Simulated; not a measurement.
AlAs: single-point calculation (part 1 of 2)

System: AlAs (slab, 18 atoms in the cell).
Method: DFT PBEsol, scalar-relativistic, plane waves, PAW, no spin polarisation.

The structure derives from an entry of the Crystallography Open Database. It belongs to a series of runs on one base structure; here: (2 1 0) slab cut from the bulk. Figures and captions count atoms from 1; the log counts them from 0 in places.

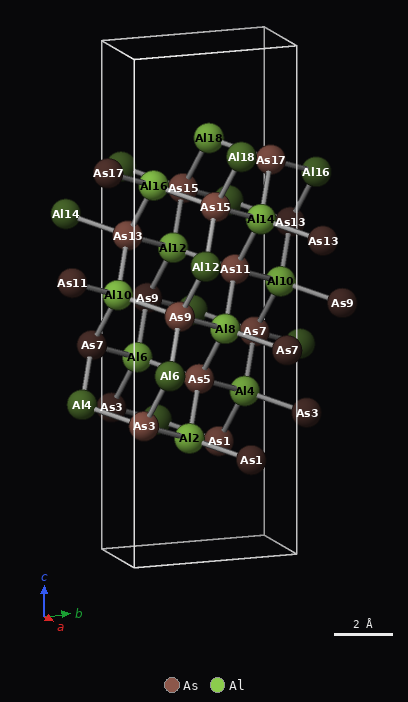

*The input geometry (ball-and-stick view of the cell of the calculation, with the vacuum cut short, seen slightly off an axis; neighbours outside the cell are drawn fainter; atoms are numbered from 1 in the order of the input). An atom can appear more than once, as a periodic image.*

Results in brief:

```tsv
quantity	value
outcome	converged
electrons treated	162
free energy	−48038.0869 eV
work function, top face	4.51 eV
work function, bottom face	5.01 eV
Fermi energy	0.344 eV
gap on the k-point mesh	none (metallic)
work function (upper face)	4.51 eV
largest force (length of the vector)	1.718 eV/Å
hardware	2 threads of Arm Neoverse V2, 24 GiB of memory available, shared host
wall time	92 s (CPU time 3 min)
peak memory	1.7 GiB
```

Remarks:

The program warns: the exchange-correlation potential is rough where the density is thin.

The input:
```yaml
crystal:
  lattice:
    - [5.6745964866, 0.0, 0.0]
    - [-2.8372982433, 6.3443917445, 0.0]
    - [0.0, 0.0, 25.7854659657]
  atoms:
    - { symbol: As, position: [0.1, 0.7, 0.2908615268] }
    - { symbol: Al, position: [0.7, 0.4, 0.3154660531] }
    - { symbol: As, position: [0.8, 0.1, 0.3400705793] }
    - { symbol: Al, position: [0.4, 0.8, 0.3646751056] }
    - { symbol: As, position: [0.5, 0.5, 0.3892796318] }
    - { symbol: Al, position: [0.1, 0.2, 0.4138841581] }
    - { symbol: As, position: [0.2, 0.9, 0.4384886844] }
    - { symbol: Al, position: [0.8, 0.6, 0.4630932106] }
    - { symbol: As, position: [0.9, 0.3, 0.4876977369] }
    - { symbol: Al, position: [0.5, 0.0, 0.5123022631] }
    - { symbol: As, position: [0.6, 0.7, 0.5369067894] }
    - { symbol: Al, position: [0.2, 0.4, 0.5615113156] }
    - { symbol: As, position: [0.3, 0.1, 0.5861158419] }
    - { symbol: Al, position: [0.9, 0.8, 0.6107203682] }
    - { symbol: As, position: [0.0, 0.5, 0.6353248944] }
    - { symbol: Al, position: [0.6, 0.2, 0.6599294207] }
    - { symbol: As, position: [0.7, 0.9, 0.6845339469] }
    - { symbol: Al, position: [0.3, 0.6, 0.7091384732] }
basis:
  ecutwfc: 420
kpoints:
  mp_grid: { grid: [5, 4, 1] }
hamiltonian:
  xc: pbesol
scf:
  occupations: { method: gaussian, width: 0.05 }
output:
  forces: true
  stress: true
  eigenvalues: true
  write_density: true
  write_potential: true
  elf: true
  volumetric_format: npy
efield:
  axis: 3
  dipole_correction: true
  ramp_width: 0.04
```

Launched with:
```bash
dft run input.yaml --threads 2 --pin off --max-ram 5120MiB --backend cpu --events-out ev --progress --plain --runs-dir out
```

Log:
```
Engine: dft, aarch64-unknown-linux-gnu
Pseudopotentials: kind: paw
Pseudopotential: As, paw, valence charge 15, recommended cutoff 420 eV (normal), As.paw
Pseudopotential: Al, paw, valence charge 3, recommended cutoff 420 eV (normal), Al.paw
Functional definition: PBEsol
  exchange = pbesol_x
  correlation = pbesol_c
Crystal: 18 atoms, lattice volume = 928.325 Å³
Basis set: ecut = 420 eV, 18207 PW (Γ), exchange–correlation on 80×96×360 points (8 copies of the dense FFT grid, shifted against one another)
Bands: 99, of which v1, the nominal top of the filled ones, is band 81 counted from 1 (80 counted from 0)
Symmetry: 1 space group operations
Space group: P1 (ITA 1), of the structure as read, at distance tolerance 9.8e-5 Å
k-points: 11 of 20 (time reversal used)
Non-local potential: As, projectors of the file, l = 0: 2, l = 1: 2, l = 2: 3, l = 3: 1
Non-local potential: Al, projectors of the file, l = 0: 2, l = 1: 2, l = 2: 1
PAW form: soft (Blöchl's): semilocal exchange-correlation on the pseudo side does not see the compensation charge
PAW frozen core: As, regenerated for the run's functional, and the local potential with it (the file was generated under x = pbe(κ = 0.804, μ = 0.2195149727645171), c = pbe(β = 0.06672455060314922))
PAW frozen core: Al, regenerated for the run's functional, and the local potential with it (the file was generated under x = pbe(κ = 0.804, μ = 0.2195149727645171), c = pbe(β = 0.06672455060314922))
PAW one-centre angular grid: As, 590 points (default); XC on 64 Gauss nodes
PAW one-centre angular grid: Al, 110 points (default); XC on 64 Gauss nodes
Initial density: superposition of atomic densities (neutral atoms: chi_scale 0, normalization atom), corrected by the library's trained network
Initial wavefunctions: pseudopotential atomic-orbital guess
Functional: x = pbesol(κ = 0.804, μ = 0.12345679012345678), c = pbesol(β = 0.046)
SCF iter   1: F=—  HF=-48038.127436 eV  |F-HF|=—  |Δ(HF+E_count)|=         —  Δρ=3.68e-3  dr2=1.68e0  ethr=1.77e-3  p=0.091 e·Å  D=1.77e-2 V/Å  ΔV_dip=-0.46 eV  dr2_dipole=1.15e0  V_vac-E_F(+/−)=4.64/5.09 eV  ⟨swp⟩=7.0  Hψ=4502  notcnv=0  defer=16
efield: sawtooth ramp at fractional position 0.9800 (placed from the atoms, in the widest stretch of the axis that holds none; the zero of the levels goes with the place), width 0.0400; the density the first Hamiltonian is built on has a dipole p = 0.091 e·Å; the dipole correction subtracts the counter field D = 1.77e-2 V/Å, which shifts the + side's vacuum level by -0.46 eV against the − side's; the planar-averaged density in the ramp window peaks in size at 1.1e-5 e/Å³
preconditioner: auto → LDOS  [metal: Δε(μ)=0.034 eV  Ē_g=7.621 eV  σ=0.050 eV  W_gap=0.35  n_scr=132 (ndim 8)  ℏωp=10.3 eV  f_vac=0.491  D(μ)=10.51/eV (n_scr^D=56)  β→1.0]
SCF iter   2: F=—  HF=-48038.098046 eV  |F-HF|=—  |Δ(HF+E_count)|=   2.94e-2  Δρ=1.83e-3  dr2=5.64e-1  ethr=1.04e-3  p=0.113 e·Å  D=2.20e-2 V/Å  ΔV_dip=-0.57 eV  dr2_dipole=3.87e-1  V_vac-E_F(+/−)=4.48/5.05 eV  ⟨swp⟩=2.0  Hψ=1294  notcnv=0  defer=89
SCF iter   3: F=—  HF=-48038.087874 eV  |F-HF|=—  |Δ(HF+E_count)|=   1.02e-2  Δρ=5.81e-4  dr2=1.78e-2  ethr=3.48e-4  p=0.098 e·Å  D=1.91e-2 V/Å  ΔV_dip=-0.49 eV  dr2_dipole=8.87e-3  V_vac-E_F(+/−)=4.54/5.03 eV  ⟨swp⟩=2.0  Hψ=1019  notcnv=0  defer=127
SCF iter   4: F=—  HF=-48038.087325 eV  |F-HF|=—  |Δ(HF+E_count)|=   5.49e-4  Δρ=2.74e-4  dr2=3.94e-3  ethr=1.10e-5  p=0.099 e·Å  D=1.92e-2 V/Å  ΔV_dip=-0.50 eV  dr2_dipole=1.74e-3  V_vac-E_F(+/−)=4.52/5.02 eV  ⟨swp⟩=2.0  Hψ=1173  notcnv=0  defer=127
SCF iter   5: F=—  HF=-48038.087077 eV  |F-HF|=—  |Δ(HF+E_count)|=   2.49e-4  Δρ=1.47e-4  dr2=1.17e-3  ethr=2.43e-6  p=0.098 e·Å  D=1.92e-2 V/Å  ΔV_dip=-0.50 eV  dr2_dipole=5.55e-4  V_vac-E_F(+/−)=4.52/5.01 eV  ⟨swp⟩=2.2  Hψ=1416  notcnv=0  defer=127
SCF iter   6: F=—  HF=-48038.087001 eV  |F-HF|=—  |Δ(HF+E_count)|=   7.62e-5  Δρ=6.89e-5  dr2=2.21e-4  ethr=7.22e-7  p=0.099 e·Å  D=1.92e-2 V/Å  ΔV_dip=-0.50 eV  dr2_dipole=7.89e-5  V_vac-E_F(+/−)=4.52/5.01 eV  ⟨swp⟩=2.1  Hψ=1306  notcnv=0  defer=127
SCF iter   7: F=—  HF=-48038.086980 eV  |F-HF|=—  |Δ(HF+E_count)|=   2.09e-5  Δρ=2.65e-5  dr2=2.60e-5  ethr=1.37e-7  p=0.099 e·Å  D=1.93e-2 V/Å  ΔV_dip=-0.50 eV  dr2_dipole=3.93e-6  V_vac-E_F(+/−)=4.51/5.01 eV  ⟨swp⟩=2.0  Hψ=1235  notcnv=0  defer=127
SCF iter   8: F=—  HF=-48038.086945 eV  |F-HF|=—  |Δ(HF+E_count)|=   3.42e-5  Δρ=1.22e-5  dr2=6.68e-6  ethr=1.60e-8  p=0.099 e·Å  D=1.93e-2 V/Å  ΔV_dip=-0.50 eV  dr2_dipole=2.13e-6  V_vac-E_F(+/−)=4.51/5.01 eV  ⟨swp⟩=2.0  Hψ=1378  notcnv=0  defer=127
SCF iter   9: F=—  HF=-48038.086945 eV  |F-HF|=—  |Δ(HF+E_count)|=   1.25e-8  Δρ=5.79e-6  dr2=1.03e-6  ethr=4.12e-9  p=0.099 e·Å  D=1.93e-2 V/Å  ΔV_dip=-0.50 eV  dr2_dipole=2.46e-8  V_vac-E_F(+/−)=4.51/5.01 eV  ⟨swp⟩=2.0  Hψ=1304  notcnv=0  defer=127
SCF iter  10: F=—  HF=-48038.086946 eV  |F-HF|=—  |Δ(HF+E_count)|=   1.09e-7  Δρ=3.24e-6  dr2=3.44e-7  ethr=6.36e-10  p=0.099 e·Å  D=1.93e-2 V/Å  ΔV_dip=-0.50 eV  dr2_dipole=3.34e-8  V_vac-E_F(+/−)=4.51/5.01 eV  ⟨swp⟩=2.0  Hψ=1348  notcnv=0  defer=127
SCF iter  11: F=—  HF=-48038.086946 eV  |F-HF|=—  |Δ(HF+E_count)|=   1.22e-8  Δρ=1.84e-6  dr2=1.19e-7  ethr=2.12e-10  p=0.099 e·Å  D=1.93e-2 V/Å  ΔV_dip=-0.50 eV  dr2_dipole=3.65e-10  V_vac-E_F(+/−)=4.51/5.01 eV  ⟨swp⟩=2.0  Hψ=1246  notcnv=0  defer=127
SCF iter  12: F=-48038.086946 eV  HF=-48038.086946 eV  |F-HF|=1.55e-8  |Δ(HF+E_count)|=   9.31e-9  Δρ=8.31e-7  dr2=2.77e-8  ethr=6.17e-11  p=0.099 e·Å  D=1.93e-2 V/Å  ΔV_dip=-0.50 eV  dr2_dipole=5.43e-10  V_vac-E_F(+/−)=4.51/5.01 eV  ⟨swp⟩=22.0  Hψ=8108  notcnv=0
SCF 1 converged in 12 iterations: F = -48038.086946 eV  dr2 = 2.77e-8
  greatest PAW one-centre occupation: 0.999 electrons in one spin orbital (limit 2), on the As atom at site 0 (counted from 0), in its partial waves of l = 2
```

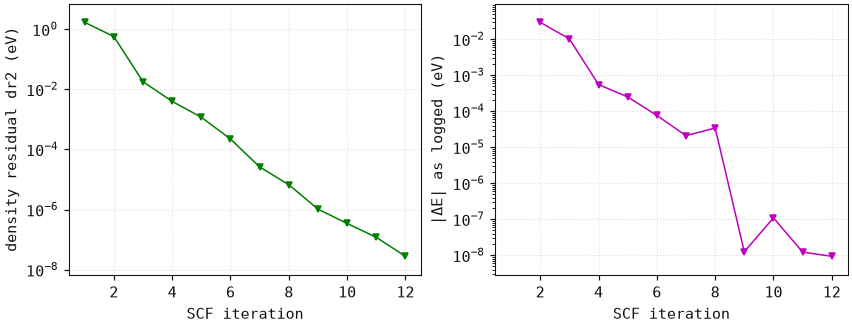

*Convergence of the self-consistent field: density residual dr2 and size of the energy change against the SCF iteration.*

The residual falls at every step.

```
WARN: The output density's exchange-correlation potential varies sharply where the density is thin. Do not read a vacuum level from v_tot or v_xc, or from such a field of the output density. On a cell that repeats whose density bears no net charge and no dipole along the vacuum's axis use v_es (v_loc + v_h of the components); under efield.dipole_correction with no amplitude use v_es + v_field, which holds any external_charges[].barrier, or the levels of the report's work_function block, which leave it out; under a non-zero efield.amplitude the vacuum is tilted and has no level; on a cell that repeats and bears such a dipole with no correction it is tilted too, and efield.dipole_correction with no amplitude gives each side of its ramp a level where efield: is served; in a cell that repeats whose density bears a net charge (total_charge, or a fill off its count) it is curved and has none; of a slab under crystal.periodic whose density bears no net charge use v_es, which has a level on each side, short of where the two are joined; of another it falls or rises all the way out and has none; of a slab beside external_charges read slab_vacuum_level instead, which it has where they leave it neutral. The grid or the basis barely resolves most such structure, and the values can differ between equally converged runs; as a rule a tighter scf.convergence.dr2_threshold does not remove it. Where the density itself ripples (under the LDA too) a higher basis.ecutwfc lessens it. The files hold the spikes' plane waves up to the density's cutoff. Files: v_tot_of_output_density and the like, and their columns of v_z.tsv (output.write_potential); v_xc_of_output_density and the like, and their columns of v_comp_z.tsv (output.write_potential_components). Measured: with its Gaussian average of σ = 0.25 Å subtracted twice, the exchange-correlation potential is over 0.1 eV at 44 of the grid points where the equally averaged density (valence and model cores) is under 1e-3 e/Å³, and 0.147 eV at the most among them, at an averaged density of 8.7e-4 e/Å³. The input density's (outcome.potential() and, of a run that writes arrays, v_tot and v_xc) is over 0.1 eV, so measured, at 42 points of its own thin density, 0.146 eV at the most. See output.write_potential in the manual, Limitations
SCF converged after 12 iterations
Free energy (F): -48038.086946 eV
Harris-Foulkes:  -48038.086946 eV  (|F-HF|=1.55e-8)
Internal energy: -48038.073647 eV  (E = F + TS)
E sigma→0 (E₀):  -48038.080296 eV
Entropy (-TS):   -0.013298 eV (-0.739 meV/atom)
Fermi energy:    0.344087 eV
Dipole field:    D = 0.019250 V/Å  (p = 0.098755 e·Å, saw-weighted, corrected)
Work function:   Φ+ = 4.5141 eV   Φ− = 5.0104 eV
Levels:          The Fermi level and band energies are counted from a zero that moves with the ramp; work functions are not
--- Per-component energies (eV) ---
  E_band       = -3440.814466
  E_kinetic    = 1123.634022
  E_local      = -107232.908811  (includes V_loc(G=0)·N_el)
  E_nonlocal   = -5919.272317
  E_hartree    = 53751.964562
  E_xc         = -1051.546405
  E_vxc        = -961.064128  (∫ρ·V_xc dr)
  E_paw        = -20231.035270  (= ΣΔE_a)
  E_vpaw       = 2044.234557  (= ΣTr[D̂ρ^β])
  E_aug_tail   = 0.000047  (compensation charges beyond the density's cutoff)
  E_efield     = 0.000950  (sawtooth field / dipole correction)
  E_vefield    = 0.661386  (∫n·V_field dr)
  E_ewald      = 31512.219465
  E_core_change = 8.870109  (= ΣΔE_core)
  E_smearing   = -0.013298  (= −TS)
  E_closure    = -0.000000  (closes the sum)
  Σ components = -48038.086946   (vs F -48038.086946, Δ=0.00e0)
```
